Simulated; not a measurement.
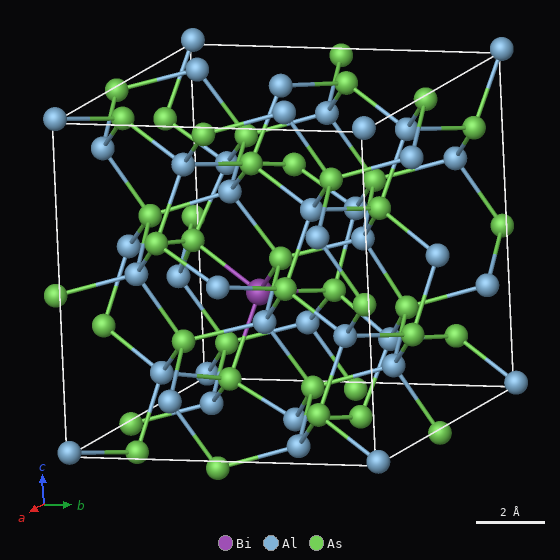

Figure: ball-and-stick view slightly off an axis. Atoms at the boundary of the supercell (the box) are drawn once for each face, edge or corner they touch. The host is AlAs, in a cell of 48 sites, and the cell carries a charge of +2.

Spot the defect.

Bismuth on an aluminium site (a substitutional impurity). It is bonded to four As in a tetrahedral arrangement at about 2.7 Å.

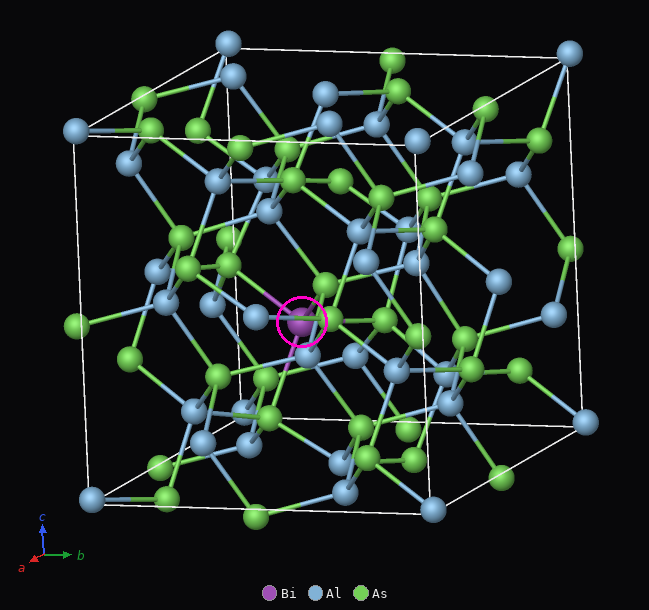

The same cell with a ring at the defect's site.

The atoms were relaxed in the host's cell with DFT PBE, scalar-relativistic, plane waves, PAW.

Cost: a run of the PBE relaxation behind this (48 atoms in its input) took 2.8 min (wall time) on 4 threads of Arm Neoverse V1, with a peak memory of 3 GiB. The machine was shared with other jobs. The program was a development build.
